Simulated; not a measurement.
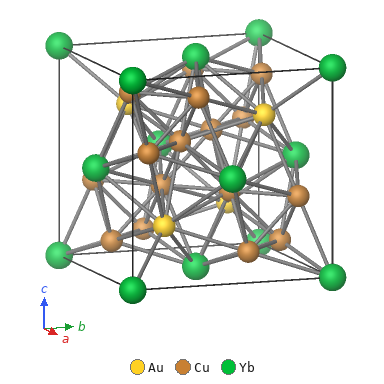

The figure gives a ball-and-stick picture of the atoms, viewed slightly off an axis. One conventional unit cell is framed, with atoms on its boundary repeated.

What is this?

The structure is one of YbCu₄Au. Symmetry: F-43m (No. 216), face-centred cubic lattice. With Z = 4, the cell contains 4 Yb, 16 Cu, 4 Au. Each Au has twelve Cu and four Yb. Each Cu atom is coordinated by six Cu, three Au and three Yb. Yb is linked to twelve Cu and four Au. The bonds build a three-dimensional framework.

It goes back to a structure listed in the Materials Project. Earlier steps of the study, as a rule a relaxation of our own, may have changed the cell and positions, so they can lie some per cent off the listed ones. A calculation with the program used it as input.

At this level of theory the run's own cell isn't at rest (stretched, at -5 GPa), so its distances can differ from those at equilibrium, the more so the softer the solid.

The PBEsol single point behind this (6 atoms in its input) took 1.4 s of wall time on 8 threads of Intel Xeon Platinum 8259CL (Skylake/Cascade Lake), with a peak memory of 0.6 GiB. The host was shared, and the program was a development build.
